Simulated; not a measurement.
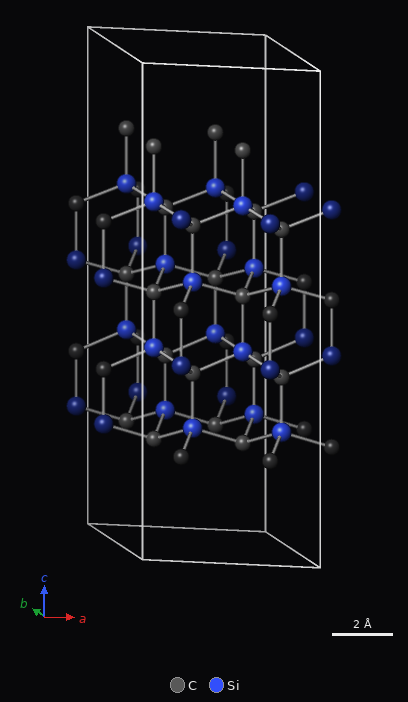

**Figure 1.** The structure as given in the input (ball-and-stick view of the 2 × 2 repeat of the cell, with the vacuum cut short, seen slightly off an axis; neighbours outside the cell are drawn fainter). An atom can appear more than once, as a periodic image. Near neighbours in the periodic cell (some may lie outside the picture): C has 3 Si at 1.87 Å; Si has 4 C at 1.85 to 1.95 Å; C has 4 Si at 1.85 to 1.95 Å; C has 1 Si at 1.90 Å.

## Run report: Si4C5 (charge −1), single-point calculation

- system: Si4C5 (slab, 9 atoms in the cell, total charge −1)
- method: DFT, LDA, plane waves, PAW, PAW set soft_1

The structure derives from an entry of the Crystallography Open Database.

**Input**
```yaml
crystal:
  lattice:
    - [3.0563072983, 0.0, 0.0]
    - [-1.5281536492, 2.6468397621, 0.0]
    - [0.0, 0.0, 23.6378374631]
  atoms:
    - { symbol: C, position: [0.3333333333, 0.6666666667, 0.1692202176], spin: 0.2 }
    - { symbol: Si, position: [0.6666666667, 0.3333333333, 0.1955786881], spin: 0.2 }
    - { symbol: C, position: [0.6666666667, 0.3333333333, 0.2753282571], spin: 0.2 }
    - { symbol: Si, position: [0.3333333333, 0.6666666667, 0.3016867276], spin: 0.2 }
    - { symbol: C, position: [0.3333333333, 0.6666666667, 0.3826369403], spin: 0.2 }
    - { symbol: Si, position: [0.6666666667, 0.3333333333, 0.4074705945], spin: 0.2 }
    - { symbol: C, position: [0.6666666667, 0.3333333333, 0.4898183375], spin: 0.2 }
    - { symbol: Si, position: [0.3333333333, 0.6666666667, 0.5134918743], spin: 0.2 }
    - { symbol: C, position: [0.3333333333, 0.6666666667, 0.5937937207], spin: 0.2 }
kpoints:
  mp_grid: { grid: [9, 9, 1] }
hamiltonian:
  xc: lda
  pseudopotentials: { kind: paw, paw: { folder: soft_1 } }
scf:
  occupations: { method: gaussian, width: 0.15 }
output:
  forces: true
  eigenvalues: true
magnetization:
  spin_polarized: true
efield:
  axis: 3
  dipole_correction: true
  ramp_width: 0.04
total_charge: -1
```

Launched with:
```bash
dft run input.yaml --threads 1 --pin off --max-ram 3072MiB --backend cpu --events-out ev --progress --plain --runs-dir out
```

**The program's output**
```
Error: efield: with total_charge ≠ 0 without external_charges — the saw-weighted dipole of a charged cell depends on the ramp position (the isolated-slab reference a dipole correction restores does not exist for a charged slab), so the field energy is ill-defined under the jellium convention; neutralise the cell or drop the efield: block, which crystal.periodic lets a charged slab do
```

**Outcome**

| quantity | value |
| --- | --- |
| outcome | refused by the program |
| hardware | 1 thread of AMD EPYC (Zen 3), 32 GiB of memory available, shared host |

**What went wrong**

Settings chosen away from the usual ones: scf.occupations.width set to 0.15 (from 0.05); total_charge set to -1; basis.ecutwfc removed. The program refused the input: “efield: with total_charge ≠ 0 without external_charges — the saw-weighted dipole of a charged cell depends on the ramp position (the isolated-slab reference a dipole correction restores does not exist for a charged slab), so the field energy is ill-defined under the jellium convention …”

Timing: the run behind this (9 atoms in its input) lasted 0.06 s of wall time on one thread of AMD EPYC 7R43 (Zen 3). The machine was shared, and the program was a development build.
